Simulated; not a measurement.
ZrSe₃: Wannier-function calculation (part 2 of 2)

ZrSe₃ (8 atoms in the cell); maximally localised Wannier functions of PBE bands, plane waves, PAW, no spin polarisation; cutoff 420 eV, 4×6×2 k-mesh, fixed occupations. The structure derives from an entry of the Crystallography Open Database. The geometry comes from this level: r2scan-rvv10. It belongs to a series of runs on one base structure; here: all s p, disentangled.

File wannier.spreads.toml
```
omega_i_ang2 = 41.230458239072846
omega_d_ang2 = 0.0132778776565102
omega_od_ang2 = 7.888683310940908
omega_total_ang2 = 49.132419427670264
least_projectability = 1.1693078825906864e-7
b_vectors_match_mmn = true
n_iter = 39
converged = true
rejected_fitted_steps = 2
dis_converged = true
dis_n_iter = 4123
dis_n_moved = 0
dis_level_miss = 0.00809064544583308

[[wannier]]
r = [2.424441814751639, 0.9409379265801685, 1.0759436096133808]
spread = 1.3140177844310656

[[wannier]]
r = [1.7841239374567235, 2.8228124961915113, 8.31652304589977]
spread = 1.314136843830255

[[wannier]]
r = [1.7456580435588234, 0.940936254618761, 1.6820386659429631]
spread = 1.3341716059066542

[[wannier]]
r = [2.4630179493427002, 2.8228126049295934, 7.710615313133122]
spread = 1.334201085249532

[[wannier]]
r = [-0.23029855530413845, 2.8228082363011837, 8.366836886360932]
spread = 1.3388827295139833

[[wannier]]
r = [4.438859729193436, 0.9409339456281467, 1.0257371562799413]
spread = 1.33897809279539

[[wannier]]
r = [5.149632486466638, 0.9409381676355825, 1.600641446111519]
spread = 1.3505748959834278

[[wannier]]
r = [-0.9409614717788565, 2.822813352372048, 7.791672602196131]
spread = 1.350592055386386

[[wannier]]
r = [3.8854164992138776, 0.9409367611295576, 5.575000565848811]
spread = 1.4308041252468442

[[wannier]]
r = [0.32214871982847076, 2.8228136791617207, 3.818857091449993]
spread = 1.4312302162729758

[[wannier]]
r = [0.7474727448241855, 0.9409379828071399, 6.150856212673338]
spread = 1.4438312481946127

[[wannier]]
r = [3.460735496416842, 2.8228128747243404, 3.2415935688780158]
spread = 1.4440856321613182

[[wannier]]
r = [2.965161185897214, 0.9409430823864503, 5.4269035295695796]
spread = 1.4528650290481622

[[wannier]]
r = [1.2427235256472176, 2.8228140510540882, 3.9640118101248047]
spread = 1.4528796378380662

[[wannier]]
r = [0.686032315437433, 2.3434784881782, 4.533874539595017]
spread = 1.506257952820512

[[wannier]]
r = [0.6860316794513893, 3.302143804448254, 4.533876607249637]
spread = 1.5062601460061913

[[wannier]]
r = [3.5238110365051245, 0.4615117767210352, 4.858593158540636]
spread = 1.5065880404530532

[[wannier]]
r = [3.523817863566651, 1.420358218111133, 4.858589655690051]
spread = 1.5065914918605259

[[wannier]]
r = [0.7374602000317645, 0.9409374393320695, 6.0772870966477335]
spread = 1.6042968000663933

[[wannier]]
r = [3.4713164592167263, 2.82281247179369, 3.315203127879753]
spread = 1.604329244304779

[[wannier]]
r = [4.4060939720189545, 1.5132829550492435, 2.008755577618326]
spread = 1.627890549900897

[[wannier]]
r = [4.406094111470822, 0.36859521413555246, 2.008763770416164]
spread = 1.6278919760585815

[[wannier]]
r = [-0.19687649619042397, 3.395908420274252, 7.383157377165461]
spread = 1.6289384841004306

[[wannier]]
r = [-0.19687698258419428, 2.249720402524626, 7.383148245819264]
spread = 1.6289403773846658

[[wannier]]
r = [1.6797897097619785, 2.2148286273645743, 7.314876016521961]
spread = 1.6627292257344024

[[wannier]]
r = [1.679790026948768, 3.4307965404402547, 7.314876899795551]
spread = 1.6627297541317887

[[wannier]]
r = [2.5293748954797453, 1.5495869121813797, 2.0780234235146366]
spread = 1.6634324471798188

[[wannier]]
r = [2.5293775571316846, 0.33228916504144895, 2.078024587612753]
spread = 1.6634326007559839

[[wannier]]
r = [0.7410445608314628, 0.9409373881426691, 6.217179373776202]
spread = 1.6784146713053403

[[wannier]]
r = [3.4678027101648485, 2.8228124775178447, 3.1753223955631174]
spread = 1.678421846194638

[[wannier]]
r = [0.7374198778545265, 0.9409370942357289, 6.2212502783021675]
spread = 2.0219556976133504

[[wannier]]
r = [3.4713085443121185, 2.8228121814039273, 3.1712697381237422]
spread = 2.022067139940564

[[curvature_check]]
after_line_search = 39
omega_tilde_before_ang2 = 7.901961188597419
krylov_steps = 58
lowest_ritz_value_ang2 = 0.14719962196920428
residual_ang2 = 1.964750469070053e-9
settled = true
outcome = "no-negative-curvature"
```

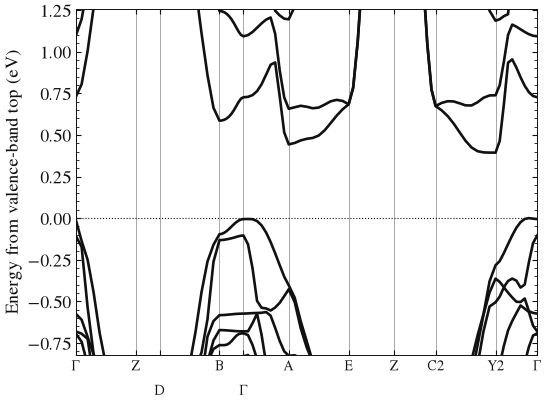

Fig. 1: Band structure along Γ–Z–D–B–Γ–A–E–Z–C2–Y2–Γ, with energies from the valence-band top. There is a gap of 0.39 eV on this path, indirect, from Γ to Y2.

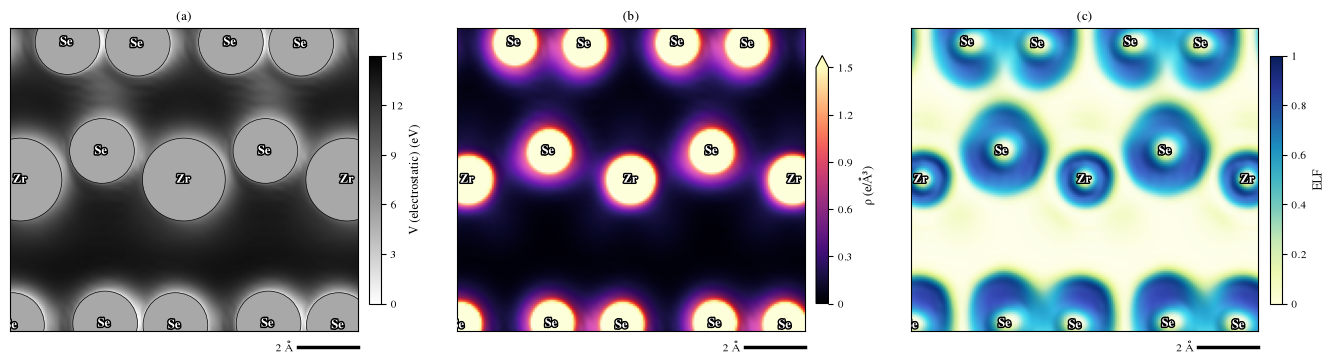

Fig. 2: (a) electrostatic potential (local pseudopotential plus Hartree) felt by an electron; (b) valence pseudo-density; (c) ELF on the (010) plane of the conventional cell. Grey discs, where drawn, cover atomic cores. The section cuts through Zr and Se sites. Se–Se (2.35 Å): ρ is about 0.64 e/Å³ halfway; the ELF peaks at about 0.65 between the atoms. Zr–Se (2.90 Å): ρ is about 0.27 e/Å³ halfway; the ELF is about 0.45 at the midpoint. Away from the nuclei the density in this plane falls to 0.01 e/Å³ at its lowest. The strong features right at Zr lie inside the PAW spheres (semicore, d or f shells) and say nothing about bonding. Outside the cores the potential energy rises away from the atoms and is highest about 2.3 Å from the nearest atoms; outside the discs it spans about 14 eV, and its zero is arbitrary. In a PAW calculation such maps are meaningful between the atoms, not at the nuclei.

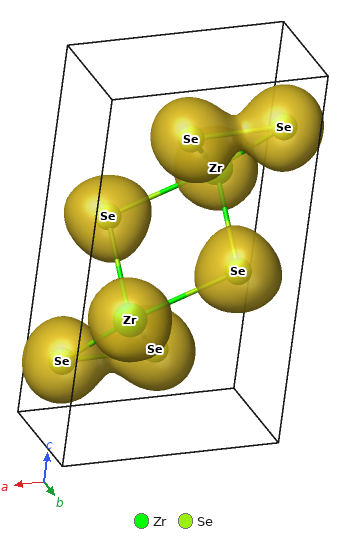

Fig. 3: Isosurface of the valence charge density (pseudo) at 0.5 e/Å³ (yellow), seen at an oblique angle. Sticks mark near contacts. The outline is the cell set on symmetry axes. At this value the density breaks into separate islands; it holds about 80 % of the electrons treated as valence (semicore included). It is pinched off along the Zr–Se (2.73 Å) and Zr–Se (2.89 Å) contacts. On the grid the lowest density along these lines, outside the cores, is 0.64 e/Å³ (Se–Se, 2.35 Å), 0.36 e/Å³ (Zr–Se, 2.73 Å) and 0.26 e/Å³ (Zr–Se, 2.89 Å).

This output came from the following input.

Input
```yaml
crystal:
  lattice:
    - [5.4567403272, 0.0, -0.0048202119]
    - [0.0, 3.7637500443, 0.0]
    - [-1.2480607783, 0.0, 9.3973264255]
  atoms:
    - { symbol: Zr, position: [0.2855626223, 0.25, 0.6562981097] }
    - { symbol: Zr, position: [0.7144373777, 0.75, 0.3437018903] }
    - { symbol: Se, position: [0.7630853473, 0.25, 0.5547516656] }
    - { symbol: Se, position: [0.2369146527, 0.75, 0.4452483344] }
    - { symbol: Se, position: [0.4564100389, 0.25, 0.1734311406] }
    - { symbol: Se, position: [0.5435899611, 0.75, 0.8265688594] }
    - { symbol: Se, position: [0.8849707464, 0.25, 0.167758858] }
    - { symbol: Se, position: [0.1150292536, 0.75, 0.832241142] }
kpoints:
  mp_grid: { grid: [4, 6, 2] }
  band_path:
    path:
      - [0.0, 0.0, 0.0]
      - [0.0, 0.5, 0.0]
      - [2.853831856457e-20, 0.5, 0.5]
      - [2.853831856457e-20, 0.0, 0.5]
      - [0.0, 0.0, 0.0]
      - [-0.5, 0.0, 0.5]
      - [-0.5, 0.5, 0.5]
      - [0.0, 0.5, 0.0]
      - [-0.5, 0.5, 1.318960123257e-19]
      - [-0.5, 0.0, 1.318960123257e-19]
      - [0.0, 0.0, 0.0]
    npoints: 10
hamiltonian:
  xc: pbe
scf:
  occupations: { method: fixed }
  n_extra_bands: 32
output:
  forces: false
  stress: false
  eigenvalues: true
  wannier:
    kmesh: [4, 4, 2]
    projections:
      - { species: Se, l: s, shell: 4 }
      - { species: Se, l: p, shell: 4 }
      - { species: Zr, l: s, shell: 5 }
      - { species: Zr, l: p, shell: 5 }
    minimise: true
    write_hr: true
    conv_tol: 1.0e-08
    max_iter: 3000
    disentanglement: { window: [-16.64, 25.76], frozen_window: [1.36, 11.26] }
  write_density: true
  write_potential: true
  elf: true
  volumetric_format: npy
```

File wannier.win
```
! dft wannier90 interface
! projections by site (counted from 0) and shell: 2 4S, 3 4S, 4 4S, 5 4S, 6 4S, 7 4S, 2 4P, 3 4P, 4 4P, 5 4P, 6 4P, 7 4P, 0 5S, 1 5S, 0 5P, 1 5P
! states of the run's bands (counted from 1): 1-106
num_bands = 106
num_wann  = 32
num_iter  = 2000
conv_tol = 1e-8
conv_window = 5
dis_win_min = -16.64
dis_win_max = 25.76
dis_froz_min = 1.36
dis_froz_max = 11.26
dis_num_iter = 10000
guiding_centres = true
shell_list = 1 2 4 3
write_hr = true

begin unit_cell_cart
Ang
             5.4567403272                      0.0            -0.0048202119
                      0.0             3.7637500443                      0.0
            -1.2480607783                      0.0             9.3973264255
end unit_cell_cart

begin atoms_frac
Zr              0.2855626223                     0.25             0.6562981097
Zr              0.7144373777                     0.75             0.3437018903
Se              0.7630853473                     0.25             0.5547516656
Se              0.2369146527                     0.75             0.4452483344
Se              0.4564100389                     0.25             0.1734311406
Se              0.5435899611                     0.75             0.8265688594
Se              0.8849707464                     0.25              0.167758858
Se              0.1150292536                     0.75              0.832241142
end atoms_frac

mp_grid = 4 4 2
```

Launched with:
```bash
dft run input.yaml --threads 4 --pin off --max-ram 5529MiB --backend cpu --events-out ev --progress --plain --runs-dir out
```

Results in brief

- outcome: converged
- space group (tolerance 0.01 Å): P2₁/m (11)
- electrons treated: 120
- free energy: −41190.6152 eV
- total spread of the Wannier functions: 49.132 Å²
- Fermi energy: 9.363 eV
- gap on the k-point mesh: 0.40 eV
- hardware: 4 threads of Arm Neoverse V2, 24 GiB of memory available, shared host
- wall time: 57 s (CPU time 3.7 min)
- peak memory: 1.3 GiB
